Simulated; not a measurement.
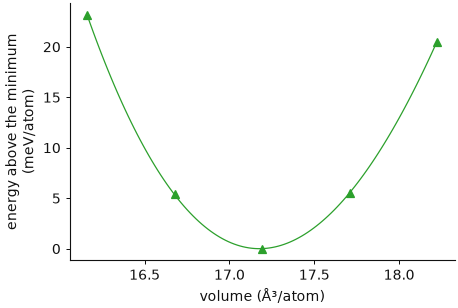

The picture above shows the energy above the minimum against volume for Ti, space group Im-3m (No. 229).

Structure:
```yaml
crystal:
  lattice:
    - [-1.62589, 1.62589, 1.62589]
    - [1.62589, -1.62589, 1.62589]
    - [1.62589, 1.62589, -1.62589]
  atoms:
    - { symbol: Ti, position: [0.00000, 0.00000, 0.00000] }
```

How it was computed, with an electronic-structure code: third-order Birch-Murnaghan fit to density functional energies at scaled volumes of the given relaxed cell, shape and atoms relaxed at each volume (as far as symmetry leaves them free); energies count from the fitted minimum; plane waves with PAW datasets, Γ-centred k mesh. Level: r2SCAN, no spin polarisation.

wave cutoff 500 eV; k mesh 18×18×18; occupations Gaussian; smearing width 0.1 eV.

From this curve and the settings, what does the calculation give for the pressure at the same points?

The pressure falls from 7.66 GPa at volume 16.161 Å³/atom to −5.88 GPa at 18.224 Å³/atom, and changes sign near 17.19 Å³/atom.

```tsv
volume (Å³/atom)	pressure (GPa)
16.161	7.66
16.677	3.57
17.192	-0.01
17.708	-3.15
18.224	-5.88
```

Wall times, where recorded: r2SCAN single point (4 runs), 2.2 to 2.4 s each on one thread of Intel Xeon 6975P-C (Granite Rapids); r2SCAN cell relaxation, 20 s on 2 threads of Intel Xeon Platinum 8259CL (Skylake/Cascade Lake). This isn't a like-for-like benchmark. The hosts were shared with other jobs. The program was a development build.
